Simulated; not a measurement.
## Single-point calculation, with input and output: La$_{3}$Al

The run: single-point calculation of La$_{3}$Al (24 atoms in the cell). Method and program: DFT PBE, scalar-relativistic, plane waves, PAW, no spin polarisation.

The structure derives from a Materials Project entry. It belongs to a series of runs on one base structure; here: the perfect crystal in a cell of 24 atoms. Figures and captions count atoms from 1; the log counts them from 0 in places.

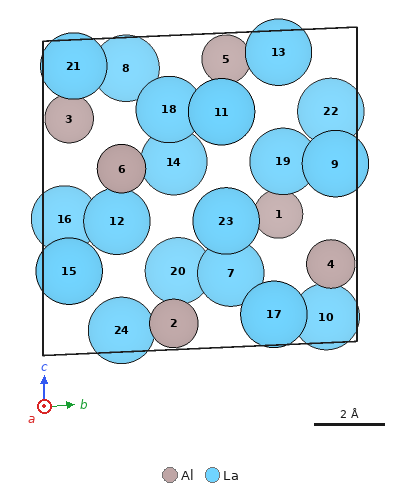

Fig. 1: The structure as given in the input (spheres-only view of the cell of the calculation, along the a axis; atoms are numbered from 1 in the order of the input). An atom can appear more than once, as a periodic image.

Input
```yaml
crystal:
  lattice:
    - [-7.2217737485, 0.0, -5.471765236]
    - [3.6108868743, 6.2542395266, -5.471765236]
    - [3.6108868743, -6.2542395266, -5.471765236]
  atoms:
    - { symbol: Al, position: [0.0833333333, 0.75, 0.4166666667] }
    - { symbol: Al, position: [0.75, 0.4166666667, 0.0833333333] }
    - { symbol: Al, position: [0.4166666667, 0.0833333333, 0.75] }
    - { symbol: Al, position: [0.5833333333, 0.9166666667, 0.25] }
    - { symbol: Al, position: [0.25, 0.5833333333, 0.9166666667] }
    - { symbol: Al, position: [0.9166666667, 0.25, 0.5833333333] }
    - { symbol: La, position: [0.4166666667, 0.5979839414, 0.2353493919] }
    - { symbol: La, position: [0.0833333333, 0.2646506081, 0.9020160586] }
    - { symbol: La, position: [0.75, 0.9313172748, 0.5686827252] }
    - { symbol: La, position: [0.2646506081, 0.9020160586, 0.0833333333] }
    - { symbol: La, position: [0.9313172748, 0.5686827252, 0.75] }
    - { symbol: La, position: [0.5979839414, 0.2353493919, 0.4166666667] }
    - { symbol: La, position: [0.5686827252, 0.75, 0.9313172748] }
    - { symbol: La, position: [0.2353493919, 0.4166666667, 0.5979839414] }
    - { symbol: La, position: [0.9020160586, 0.0833333333, 0.2646506081] }
    - { symbol: La, position: [0.25, 0.0686827252, 0.4313172748] }
    - { symbol: La, position: [0.9166666667, 0.7353493919, 0.0979839414] }
    - { symbol: La, position: [0.5833333333, 0.4020160586, 0.7646506081] }
    - { symbol: La, position: [0.4020160586, 0.7646506081, 0.5833333333] }
    - { symbol: La, position: [0.0686827252, 0.4313172748, 0.25] }
    - { symbol: La, position: [0.7353493919, 0.0979839414, 0.9166666667] }
    - { symbol: La, position: [0.0979839414, 0.9166666667, 0.7353493919] }
    - { symbol: La, position: [0.7646506081, 0.5833333333, 0.4020160586] }
    - { symbol: La, position: [0.4313172748, 0.25, 0.0686827252] }
basis:
  ecutwfc: 420
  xc_grid: 2
kpoints:
  mp_grid: { grid: [3, 3, 3], shift: [0.0, 0.0, 0.0] }
hamiltonian:
  xc: pbe
scf:
  occupations: { method: gaussian, width: 0.05 }
output:
  forces: true
  stress: true
  eigenvalues: true
```

Launched with:
```bash
dft run input.yaml --threads 8 --pin off --max-ram 14336MiB --backend cpu --events-out ev --progress --plain --runs-dir out
```

The program's output
```
Engine: dft, aarch64-unknown-linux-gnu
Pseudopotentials: kind: paw
Pseudopotential: Al, paw, valence charge 3, recommended cutoff 420 eV (normal), Al.paw
Pseudopotential: La, paw, valence charge 11, recommended cutoff 420 eV (normal), La.paw
Functional definition: PBE
  parameter kappa = 0.804
  parameter beta = 0.06672455060314922
  exchange = pbe_x(kappa = kappa, mu = beta*pi^2/3)
  correlation = pbe_c(beta = beta)
Crystal: 24 atoms, lattice volume = 741.425 Å³
Basis set: ecut = 420 eV, 14485 PW (Γ), exchange–correlation on 128×128×128 points (8 copies of the dense FFT grid, shifted against one another)
Bands: 132, of which v1, the nominal top of the filled ones, is band 108 counted from 1 (107 counted from 0)
Symmetry: 36 space group operations
Space group: P63/mmc (ITA 194), of the structure as read, at distance tolerance 9.1e-5 Å
k-points: 6 of 27
Non-local potential: Al, projectors of the file, l = 0: 2, l = 1: 2, l = 2: 1
Non-local potential: La, projectors of the file, l = 0: 3, l = 1: 2, l = 2: 2, l = 3: 3
PAW form: soft (Blöchl's): semilocal exchange-correlation on the pseudo side does not see the compensation charge
PAW one-centre angular grid: Al, 110 points (default); XC on 64 Gauss nodes
PAW one-centre angular grid: La, 590 points (default); XC on 64 Gauss nodes
Initial density: superposition of atomic densities (neutral atoms: chi_scale 0, normalization atom), corrected by the library's trained network
Initial wavefunctions: pseudopotential atomic-orbital guess
Functional: x = pbe(κ = 0.804, μ = 0.2195149727645171), c = pbe(β = 0.06672455060314922)
SCF iter   1: F=—  HF=-115731.632180 eV  |F-HF|=—  |Δ(HF+E_count)|=         —  Δρ=3.36e-3  dr2=9.43e-2  ethr=1.77e-3  ⟨swp⟩=7.0  Hψ=3869  notcnv=0
preconditioner: auto → Kerker (q_TF=auto, 2.221 Å⁻¹)  [metal: Δε(μ)=0.039 eV  Ē_g=11.241 eV  σ=0.050 eV  W_gap=0.40  n_scr=134 (ndim 8)  ℏωp=18.3 eV  f_vac=0.000  D(μ)=28.81/eV (n_scr^D=238)]
SCF iter   2: F=—  HF=-115731.609190 eV  |F-HF|=—  |Δ(HF+E_count)|=   2.30e-2  Δρ=1.97e-3  dr2=2.93e-2  ethr=4.36e-5  ⟨swp⟩=2.0  Hψ=1519  notcnv=0  defer=85
SCF iter   3: F=—  HF=-115731.609927 eV  |F-HF|=—  |Δ(HF+E_count)|=   7.37e-4  Δρ=3.51e-4  dr2=9.29e-4  ethr=1.36e-5  ⟨swp⟩=2.2  Hψ=1189  notcnv=0  defer=85
SCF iter   4: F=—  HF=-115731.610034 eV  |F-HF|=—  |Δ(HF+E_count)|=   1.07e-4  Δρ=7.07e-5  dr2=4.90e-5  ethr=4.30e-7  ⟨swp⟩=2.5  Hψ=1202  notcnv=0  defer=85
SCF iter   5: F=—  HF=-115731.610637 eV  |F-HF|=—  |Δ(HF+E_count)|=   6.03e-4  Δρ=1.50e-5  dr2=1.96e-6  ethr=2.27e-8  ⟨swp⟩=2.0  Hψ=1115  notcnv=0  defer=85
SCF iter   6: F=-115731.610637 eV  HF=-115731.610637 eV  |F-HF|=2.28e-9  |Δ(HF+E_count)|=   1.35e-7  Δρ=2.94e-6  dr2=6.34e-8  ethr=4.63e-11  ⟨swp⟩=13.3  Hψ=4527  notcnv=0
SCF 1 converged in 6 iterations: F = -115731.610637 eV  dr2 = 6.34e-8
  greatest PAW one-centre occupation: 0.972 electrons in one spin orbital (limit 2), on the La atom at site 20 (counted from 0), in its partial waves of l = 0
```

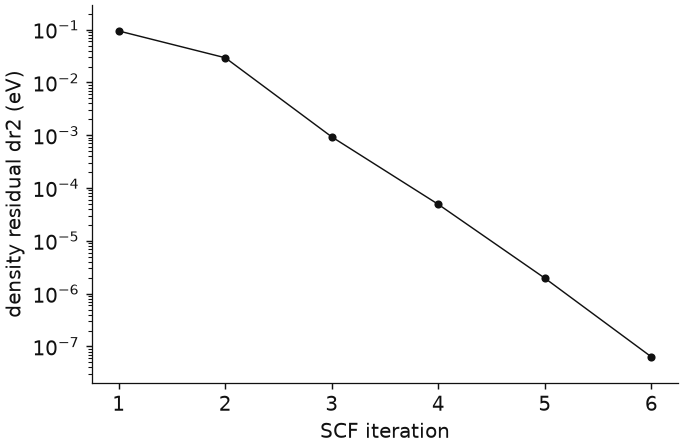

Fig. 2: Convergence of the self-consistent field: density residual dr2 against the SCF iteration. The residual falls at every step.

```
SCF converged after 6 iterations
Free energy (F): -115731.610637 eV
Harris-Foulkes:  -115731.610637 eV  (|F-HF|=2.28e-9)
Internal energy: -115731.573883 eV  (E = F + TS)
E sigma→0 (E₀):  -115731.592260 eV
Entropy (-TS):   -0.036754 eV (-1.531 meV/atom)
Fermi energy:    10.866312 eV
--- Per-component energies (eV) ---
  E_band       = -711.757055
  E_kinetic    = 3615.290371
  E_local      = -6311.338867  (includes V_loc(G=0)·N_el)
  E_nonlocal   = 1771.974625
  E_hartree    = 2101.215045
  E_xc         = -2749.178901
  E_vxc        = -2834.465825  (∫ρ·V_xc dr)
  E_paw        = -100293.469860  (= ΣΔE_a)
  E_vpaw       = -1155.642189  (= ΣTr[D̂ρ^β])
  E_aug_tail   = -0.000015  (compensation charges beyond the density's cutoff)
  E_ewald      = -13866.066281
  E_smearing   = -0.036754  (= −TS)
  E_closure    = 0.000000  (closes the sum)
  Σ components = -115731.610637   (vs F -115731.610637, Δ=0.00e0)
--- Forces (eV/Å), atoms counted from 1 ---
  atom   1  Al    -0.00000000    -0.00000000     0.00000000
  atom   2  Al    -0.00000000     0.00000000     0.00000000
  atom   3  Al    -0.00000000     0.00000000     0.00000000
  atom   4  Al     0.00000000     0.00000000    -0.00000000
  atom   5  Al     0.00000000     0.00000000    -0.00000000
  atom   6  Al     0.00000000     0.00000000    -0.00000000
  atom   7  La     0.00000000     0.01763604    -0.00000000
  atom   8  La     0.00000000     0.01763604    -0.00000000
  atom   9  La     0.00000000     0.01763604    -0.00000000
  atom  10  La    -0.01527326    -0.00881802    -0.00000000
  atom  11  La    -0.01527326    -0.00881802    -0.00000000
  atom  12  La    -0.01527326    -0.00881802    -0.00000000
  atom  13  La     0.01527326    -0.00881802     0.00000000
  atom  14  La     0.01527326    -0.00881802     0.00000000
  atom  15  La     0.01527326    -0.00881802     0.00000000
  atom  16  La    -0.00000000    -0.01763604     0.00000000
  atom  17  La    -0.00000000    -0.01763604     0.00000000
  atom  18  La    -0.00000000    -0.01763604     0.00000000
  atom  19  La     0.01527326     0.00881802     0.00000000
  atom  20  La     0.01527326     0.00881802     0.00000000
  atom  21  La     0.01527326     0.00881802     0.00000000
  atom  22  La    -0.01527326     0.00881802    -0.00000000
  atom  23  La    -0.01527326     0.00881802    -0.00000000
  atom  24  La    -0.01527326     0.00881802    -0.00000000
  max |Σ_I F_I| component: 3.82e-17 eV/Å
--- Stress (GPa, compression-positive) ---
        0.004678      -0.000000      -0.000000
       -0.000000       0.004678       0.000000
       -0.000000       0.000000       0.124277
  P = ⅓ Tr σ = 0.0445 GPa (0.445 kbar)
--- Band table (eV; the first three rows and the last of 6) ---
  k-point 0: bands = ["-21.9886", "-21.8488", "-21.8488", "-21.8488", "-21.8488", "-21.7544", "-21.7395", "-21.7395", "-21.7068", "-21.7068", "-21.6462", "-21.6462", "-21.6462", "-21.6462", "-21.6215", "-21.6215", "-21.5945", "-21.5945", "-6.6899", "-6.3068", "-6.2892", "-6.2887", "-6.2887", "-6.2887", "-6.2887", "-6.1371", "-6.1371", "-6.1371", "-6.1371", "-5.9758", "-5.9758", "-5.9743", "-5.9743", "-5.9375", "-5.9375", "-5.8486", "-5.8486", "-5.7329", "-5.7329", "-5.6742", "-5.6742", "-5.6742", "-5.6742", "-5.5818", "-5.5818", "-5.4599", "-5.4599", "-5.4596", "-5.4596", "-5.4596", "-5.4596", "-5.3358", "-5.1657", "-5.1657", "-5.0719", "-4.9544", "-4.9544", "-4.9424", "-4.9424", "-4.8998", "-4.8998", "-4.8998", "-4.8998", "-4.8681", "-4.8681", "-4.8370", "-4.8370", "-4.8370", "-4.8370", "-4.7950", "-4.7950", "-4.7362", "5.5953", "6.2106", "6.6060", "6.6060", "6.6060", "6.6060", "8.6177", "8.8700", "9.0555", "9.0555", "9.0555", "9.0555", "9.4867", "9.4867", "9.5231", "9.5231", "9.6262", "9.6262", "9.7616", "9.7616", "9.8332", "9.8332", "9.8332", "9.8332", "9.8471", "10.2188", "10.2246", "10.2246", "10.5331", "10.5331", "10.5494", "10.5494", "10.6151", "10.6151", "10.8106", "10.8106", "10.8106", "10.8106", "11.0685", "11.0685", "11.3095", "11.3095", "11.3095", "11.3095", "11.6225", "11.6225", "11.6225", "11.6225", "11.9288", "11.9288", "11.9450", "11.9450", "11.9471", "11.9561", "11.9561", "11.9561", "11.9561", "12.0134", "12.0527", "12.2693"]
  k-point 1: bands = ["-21.9637", "-21.9021", "-21.8528", "-21.8428", "-21.8186", "-21.7749", "-21.7466", "-21.7219", "-21.6999", "-21.6945", "-21.6728", "-21.6606", "-21.6589", "-21.6417", "-21.6162", "-21.5980", "-21.5933", "-21.5886", "-6.6067", "-6.4173", "-6.3787", "-6.3740", "-6.3470", "-6.3128", "-6.1583", "-6.1229", "-6.1174", "-6.0883", "-6.0849", "-6.0478", "-6.0452", "-6.0009", "-5.8642", "-5.8544", "-5.8494", "-5.8397", "-5.8315", "-5.8011", "-5.7724", "-5.7723", "-5.7085", "-5.6847", "-5.6729", "-5.6499", "-5.6313", "-5.5917", "-5.3941", "-5.3430", "-5.3101", "-5.3011", "-5.2963", "-5.2522", "-5.2445", "-5.1573", "-5.0494", "-5.0114", "-4.9913", "-4.9643", "-4.9628", "-4.9533", "-4.9501", "-4.9365", "-4.8932", "-4.8806", "-4.8636", "-4.8565", "-4.8329", "-4.8278", "-4.8164", "-4.8021", "-4.7909", "-4.7875", "5.8444", "6.2851", "6.3467", "6.4748", "6.6111", "6.6136", "8.9203", "8.9504", "8.9886", "9.0419", "9.0793", "9.0949", "9.3437", "9.3885", "9.4774", "9.5231", "9.5535", "9.6965", "9.7067", "9.7246", "9.7818", "9.8667", "9.9337", "10.0513", "10.1002", "10.1569", "10.1785", "10.1899", "10.2298", "10.3457", "10.4546", "10.5001", "10.5270", "10.5399", "10.7781", "10.9069", "10.9117", "10.9208", "10.9532", "11.1183", "11.2156", "11.2885", "11.3188", "11.3208", "11.4671", "11.6795", "11.7015", "11.7267", "11.7612", "11.8187", "11.8197", "11.8727", "11.9090", "11.9248", "11.9782", "12.0313", "12.0576", "12.1215", "12.1360", "12.1824"]
  k-point 2: bands = ["-21.9454", "-21.8869", "-21.8612", "-21.8532", "-21.8414", "-21.7902", "-21.7491", "-21.7104", "-21.6918", "-21.6909", "-21.6837", "-21.6608", "-21.6528", "-21.6437", "-21.6078", "-21.6022", "-21.6020", "-21.5745", "-6.5915", "-6.4143", "-6.3956", "-6.3803", "-6.3476", "-6.2893", "-6.1771", "-6.1608", "-6.1486", "-6.1147", "-6.0761", "-6.0669", "-6.0231", "-5.9794", "-5.9516", "-5.9319", "-5.8961", "-5.8933", "-5.8468", "-5.8294", "-5.7893", "-5.7400", "-5.6877", "-5.5833", "-5.5514", "-5.5132", "-5.5000", "-5.4983", "-5.3555", "-5.3463", "-5.3307", "-5.2997", "-5.2985", "-5.2844", "-5.2034", "-5.1652", "-5.1479", "-5.0617", "-5.0295", "-5.0024", "-4.9730", "-4.9625", "-4.9476", "-4.9369", "-4.9145", "-4.8890", "-4.8695", "-4.8504", "-4.8332", "-4.8288", "-4.8156", "-4.8138", "-4.7828", "-4.7811", "6.0404", "6.2565", "6.3549", "6.4892", "6.5462", "6.5581", "8.5825", "8.7962", "9.0515", "9.0734", "9.1670", "9.3076", "9.4116", "9.5262", "9.5343", "9.5354", "9.5712", "9.6518", "9.7093", "9.7716", "9.8275", "9.8322", "9.8560", "9.9466", "10.0498", "10.0858", "10.1502", "10.1973", "10.3414", "10.3606", "10.3775", "10.3949", "10.4761", "10.5906", "10.7279", "10.8187", "10.8973", "11.0103", "11.0139", "11.1279", "11.2316", "11.2654", "11.2986", "11.3455", "11.3511", "11.5233", "11.5851", "11.6927", "11.7256", "11.7573", "11.7687", "11.9130", "11.9470", "11.9809", "11.9985", "12.0434", "12.0916", "12.1119", "12.1383", "12.1474"]
  k-point 5: bands = ["-21.9155", "-21.8834", "-21.8783", "-21.8478", "-21.8455", "-21.8155", "-21.7621", "-21.7397", "-21.6804", "-21.6741", "-21.6703", "-21.6604", "-21.6457", "-21.6409", "-21.6121", "-21.6075", "-21.5940", "-21.5745", "-6.5403", "-6.5072", "-6.4241", "-6.3543", "-6.3282", "-6.2632", "-6.2004", "-6.1691", "-6.1258", "-6.1113", "-6.1045", "-6.0900", "-6.0584", "-6.0241", "-6.0168", "-5.9434", "-5.9370", "-5.8324", "-5.7612", "-5.7495", "-5.7492", "-5.7269", "-5.7186", "-5.6090", "-5.5588", "-5.5455", "-5.5103", "-5.3612", "-5.3603", "-5.3283", "-5.3020", "-5.2809", "-5.2718", "-5.2551", "-5.2305", "-5.1625", "-5.1265", "-5.0644", "-5.0450", "-4.9953", "-4.9639", "-4.9544", "-4.9379", "-4.9298", "-4.9048", "-4.9016", "-4.8889", "-4.8799", "-4.8762", "-4.8487", "-4.8317", "-4.8293", "-4.8175", "-4.7992", "6.2181", "6.3184", "6.3465", "6.4462", "6.4701", "6.5218", "8.8020", "8.8169", "8.8757", "8.9221", "9.0717", "9.1928", "9.2875", "9.4850", "9.5137", "9.6111", "9.6230", "9.6249", "9.6327", "9.6471", "9.7237", "9.8377", "9.9510", "9.9647", "10.0167", "10.0473", "10.1834", "10.2033", "10.4480", "10.5553", "10.5676", "10.6100", "10.6652", "10.7285", "10.8739", "10.8750", "10.9222", "11.0150", "11.0440", "11.1279", "11.1900", "11.2513", "11.2676", "11.3157", "11.3935", "11.5287", "11.5530", "11.5869", "11.5902", "11.6473", "11.7068", "11.7721", "11.8801", "11.8898", "11.8953", "11.9409", "12.0460", "12.0501", "12.0860", "12.1376"]
```

Key numbers

| quantity | value |
| --- | --- |
| outcome | converged |
| space group (tolerance 0.01 Å) | P6₃/mmc (194) |
| electrons treated | 216 |
| free energy | −115731.6106 eV |
| Fermi energy | 10.866 eV |
| gap on the k-point mesh | none (metallic) |
| pressure | 0.04 GPa |
| largest force (length of the vector) | 0.018 eV/Å |
| hardware | 8 threads of Arm Neoverse V2, 24 GiB of memory available, shared host |
| wall time | 9.5 s (CPU time 67 s) |
| peak memory | 3.8 GiB |
